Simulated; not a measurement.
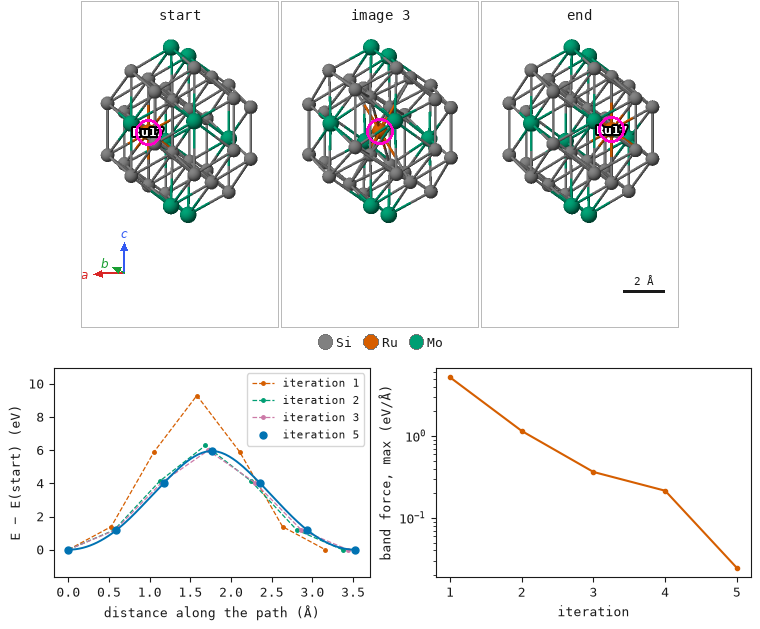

NEB run on a defect cell of composition Si16Mo6Ru (23 atoms in the cell). Images are numbered from 0 (start) to 6 (end). The plot follows the band through its iterations. The picture is a ball-and-stick view of the atoms within 5.2 Å of the middle of the path, seen from a free direction. The moving atom is ringed, with any periodic copies. Bonds to atoms that aren't drawn are left out.

Theory: DFT PBE, scalar-relativistic, plane waves, PAW.

Input
```yaml
crystal:
  lattice:
    - [-6.4336947495, 0.0, 0.0]
    - [0.0, -6.4336947495, 0.0]
    - [0.0, 0.0, 7.873019934]
  atoms:
    - { symbol: Si, position: [0.7571117628, 0.7452631955, 0.83642858] }
    - { symbol: Si, position: [0.5, 0.5, 0.3354908273] }
    - { symbol: Si, position: [0.2428882372, 0.7452631955, 0.83642858] }
    - { symbol: Si, position: [0.0, 0.5, 0.3320608786] }
    - { symbol: Si, position: [0.7571117628, 0.2547368045, 0.83642858] }
    - { symbol: Si, position: [0.5, 0.0, 0.3313417001] }
    - { symbol: Si, position: [0.2428882372, 0.2547368045, 0.83642858] }
    - { symbol: Si, position: [1.0, 1.0, 0.3366864143] }
    - { symbol: Si, position: [0.7571117628, 0.7452631955, 0.16357142] }
    - { symbol: Si, position: [0.5, 0.5, 0.6645091727] }
    - { symbol: Si, position: [0.2428882372, 0.7452631955, 0.16357142] }
    - { symbol: Si, position: [0.0, 0.5, 0.6679391214] }
    - { symbol: Si, position: [0.7571117628, 0.2547368045, 0.16357142] }
    - { symbol: Si, position: [0.5, 0.0, 0.6686582999] }
    - { symbol: Si, position: [0.2428882372, 0.2547368045, 0.16357142] }
    - { symbol: Si, position: [1.0, 1.0, 0.6633135857] }
    - { symbol: Ru, position: [0.5, 0.5, 0.0] }
    - { symbol: Mo, position: [0.2529154348, 0.2510250342, 0.5] }
    - { symbol: Mo, position: [0.7470845652, 0.2510250342, 0.5] }
    - { symbol: Mo, position: [0.5, 0.0, 0.0] }
    - { symbol: Mo, position: [0.2529154348, 0.7489749658, 0.5] }
    - { symbol: Mo, position: [0.0, 1.0, 0.0] }
    - { symbol: Mo, position: [0.7470845652, 0.7489749658, 0.5] }
basis:
  ecutwfc: 420
  xc_grid: 2
kpoints:
  mp_grid: { grid: [4, 4, 3], shift: [0.5, 0.5, 0.0] }
hamiltonian:
  xc: pbe
scf:
  occupations: { method: gaussian, width: 0.1 }
output:
  forces: true
neb:
  images: 5
  f_tol: 0.05
  max_iterations: 70
  order_check: false
  final_atoms:
    - { symbol: Si, position: [0.7428882384, 0.7452631965, 0.836428579] }
    - { symbol: Si, position: [0.5, 0.5, 0.3320608853] }
    - { symbol: Si, position: [0.2571117616, 0.7452631965, 0.836428579] }
    - { symbol: Si, position: [0.0, 0.5, 0.3354908281] }
    - { symbol: Si, position: [0.7428882384, 0.2547368035, 0.836428579] }
    - { symbol: Si, position: [0.5, 0.0, 0.3366864121] }
    - { symbol: Si, position: [0.2571117616, 0.2547368035, 0.836428579] }
    - { symbol: Si, position: [1.0, 1.0, 0.3313417] }
    - { symbol: Si, position: [0.7428882384, 0.7452631965, 0.163571421] }
    - { symbol: Si, position: [0.5, 0.5, 0.6679391147] }
    - { symbol: Si, position: [0.2571117616, 0.7452631965, 0.163571421] }
    - { symbol: Si, position: [0.0, 0.5, 0.6645091719] }
    - { symbol: Si, position: [0.7428882384, 0.2547368035, 0.163571421] }
    - { symbol: Si, position: [0.5, 0.0, 0.6633135879] }
    - { symbol: Si, position: [0.2571117616, 0.2547368035, 0.163571421] }
    - { symbol: Si, position: [1.0, 1.0, 0.6686583] }
    - { symbol: Ru, position: [0.0, 0.5, 0.0] }
    - { symbol: Mo, position: [0.2470845629, 0.2510250332, 0.5] }
    - { symbol: Mo, position: [0.7529154371, 0.2510250332, 0.5] }
    - { symbol: Mo, position: [0.5, 0.0, 0.0] }
    - { symbol: Mo, position: [0.2470845629, 0.7489749668, 0.5] }
    - { symbol: Mo, position: [0.0, 1.0, 0.0] }
    - { symbol: Mo, position: [0.7529154371, 0.7489749668, 0.5] }
```

Run as
```bash
dft run input.yaml --threads 4 --pin off --max-ram 10240MiB --backend cpu --events-out ev --progress --plain --runs-dir out
```

Did the band converge, and can the barrier be trusted?

Answer. The run is converged, with reservations. The band converged in 5 iterations. The largest component of the band force went from 5.2 to 0.025 eV/Å. The climbing image converged on the top of the path. Its curvatures weren't checked. The first iteration put the highest image at 9.29 eV. The barrier is about 5.95 eV in both directions, with image 3 at the top; the ends have the same energy.

Limits of the set-up: the periodic images lie only 6.4 Å apart, so the values are limited by the cell's size.

The PBE path search behind this (23 atoms in its input) needed 21 min of wall time on 4 threads of Intel Xeon at 2.5 GHz (Skylake/Cascade Lake), with a peak memory of 3.7 GiB. The host was shared, and the program was a development build.
